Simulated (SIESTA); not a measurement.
**ZrSiO: 7 runs along one coordinate**

System: ZrSiO (P4/nmm, 6 atoms in the cell).
Method: Kohn-Sham DFT of a periodic cell, PBE, PseudoDojo 0.4 standard, converted to PSML, no spin polarisation (SIESTA 5.4.2).

The 7 runs differ only in the geometry, by an even scaling of the cell at fixed fractional positions. The structure derives from a Materials Project entry.

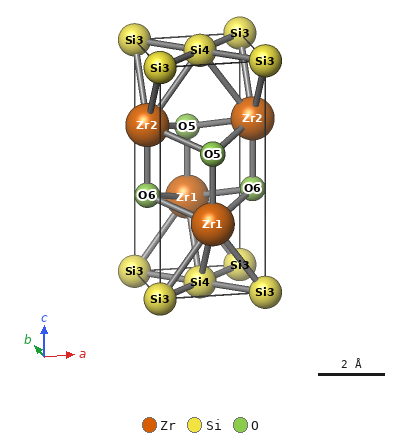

Figure 1. The structure of run 4 (ball-and-stick view of the cell of the calculation, seen slightly off an axis; atoms are numbered from 1 in the order of the input). An atom can appear more than once, as a periodic image.

### Input of run 4
```
SystemName                      ZrSiO
SystemLabel                     ZrSiO
NumberOfSpecies                 3
NumberOfAtoms                   6
%block ChemicalSpeciesLabel
  1  40 Zr
  2  14 Si
  3   8 O
%endblock ChemicalSpeciesLabel

LatticeConstant                 1.0 Ang
%block LatticeVectors
     3.3199900000     0.0000000000     0.0000000000
     0.0000000000     3.3199900000     0.0000000000
     0.0000000000     0.0000000000     7.3518450000
%endblock LatticeVectors
AtomicCoordinatesFormat         Fractional
%block AtomicCoordinatesAndAtomicSpecies
     0.5000000000     0.0000000000     0.3084100000  1  Zr
     0.0000000000     0.5000000000     0.6915900000  1  Zr
     0.0000000000     0.0000000000     0.0000000000  2  Si
     0.5000000000     0.5000000000     0.0000000000  2  Si
     0.5000000000     0.0000000000     0.6112940000  3  O
     0.0000000000     0.5000000000     0.3887060000  3  O
%endblock AtomicCoordinatesAndAtomicSpecies

%block kgrid.MonkhorstPack
    8   0   0  0.0
    0   8   0  0.0
    0   0   4  0.0
%endblock kgrid.MonkhorstPack
XC.Functional                   GGA
XC.Authors                      PBE
PAO.BasisSize                   DZP
PAO.EnergyShift                 0.003 Ry
Mesh.Cutoff                     800 Ry
OccupationFunction              FD
ElectronicTemperature           0.05 eV
MaxSCFIterations                120
SCF.MustConverge                false
SCF.Mixer.Method                Pulay
SCF.Mixer.Weight                0.25
SCF.Mixer.History               8
SCF.DM.Tolerance                5.0e-05
SCF.H.Tolerance                 1.0e-03 eV
WriteForces                     true
Charge.Mulliken                 end
%block PAO.Basis
  Zr 5
  n=4 0 2
    3.497 0.000
  n=5 0 2
    9.041 0.000
  n=4 1 2
    4.057 0.000
  n=5 1 1
    9.041
  n=4 2 2
    7.356 0.000
%endblock PAO.Basis
```

Command:
```bash
siesta < ZrSiO.fdf > ZrSiO.out 2>&1
```

Lattice vectors (Å) and fractional positions of run 4:
```
   3.319990    0.000000    0.000000
   0.000000    3.319990    0.000000
   0.000000    0.000000    7.351845
Zr  0.500000  0.000000  0.308410
Zr  0.000000  0.500000  0.691590
Si  0.000000  0.000000  0.000000
Si  0.500000  0.500000  0.000000
O   0.500000  0.000000  0.611294
O   0.000000  0.500000  0.388706
```

Run 2 differs from it as follows:
```diff
-     3.3199900000     0.0000000000     0.0000000000
-     0.0000000000     3.3199900000     0.0000000000
-     0.0000000000     0.0000000000     7.3518450000
+     3.2751197699     0.0000000000     0.0000000000
+     0.0000000000     3.2751197699     0.0000000000
+     0.0000000000     0.0000000000     7.2524835630
```

### Results, with one run withheld

| run | volume per atom (Å³) | free energy per atom, from the lowest run given (meV) | pressure (GPa) |
| --- | --- | --- | --- |
| 1 | 12.695 | 29.68 | 12.51 |
| 2 | 12.966 | ? | ? |
| 3 | 13.236 | 2.98 | 3.65 |
| 4 | 13.506 | 0.00 | −0.03 |
| 5 | 13.776 | 2.91 | −3.34 |
| 6 | 14.046 | 11.16 | −6.40 |
| 7 | 14.316 | 24.33 | −9.14 |

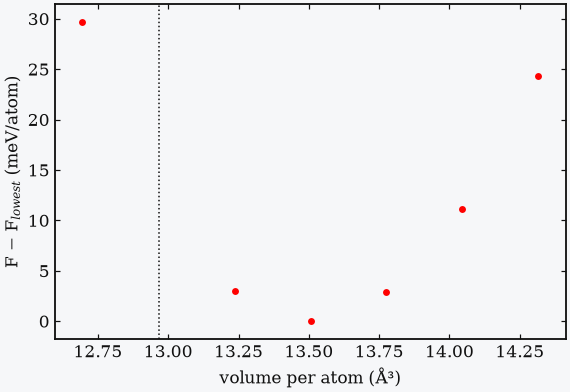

Figure 2. Free energy per atom of the runs given; the dotted line marks run 2.

What should run 2 give?

A cubic polynomial in V^(−2/3) (the Birch–Murnaghan form), fitted to the 6 runs given, misses them by at most 0.03 meV per atom. With x = V^(−2/3) − 0.17570 Å⁻², it reads F = 0.19883 − 695.53 x + 5.3799e+05 x² + 2.9664e+05 x³ (meV per atom). At run 2 it gives 12.63 meV per atom, and the run itself gives 12.59. The slope of the fit gives a pressure −dF/dV of 7.82 GPa there, and the run prints 7.85 GPa. The fit has its minimum at 13.504 Å³ per atom, where V d²F/dV² gives 177 GPa. Cell shape and fractional positions are held, so this is the stiffness under even scaling; the relaxed bulk modulus wasn't computed.

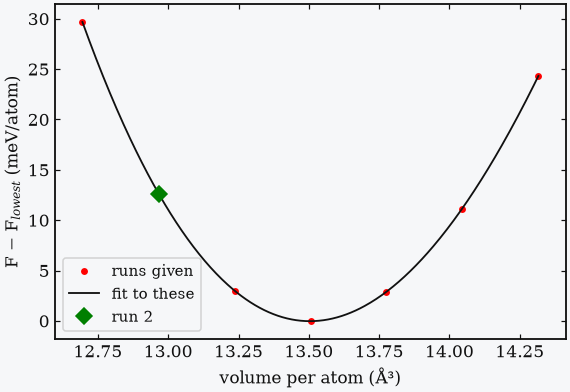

Figure 3. The fit and the withheld run.

### Some lines of the output (run 2)
```
[...]
outcell: Cell volume (Ang**3)        :     77.7931
stepf: Fermi-Dirac step function
siesta: Etot    =     -3882.682418
siesta: FreeEng =     -3882.691055
        iscf     Eharris(eV)        E_KS(eV)     FreeEng(eV)     dDmax    Ef(eV) dHmax(eV)
siesta: E_KS(eV) =            -3890.3231
siesta: E_KS - E_eggbox =     -3890.3231
siesta: Etot    =     -3890.323064
siesta: FreeEng =     -3890.329931
siesta:         Fermi =      -5.672631
siesta: Cell volume =         77.793109 Ang**3
    Orbital volume contribution        =           6.549057 eV
```

Notes: Points of doubt noted for this run: mulliken charges of long orbitals. With a small basis of atomic orbitals these values can differ much from converged plane-wave results.

Run times: 7 timed runs behind this (PBE single point; inputs of 6 atoms) needed 3.5 to 4.3 min of wall time each (median 3.8 min), on one thread of Arm Neoverse V1. The hosts were shared with other jobs.
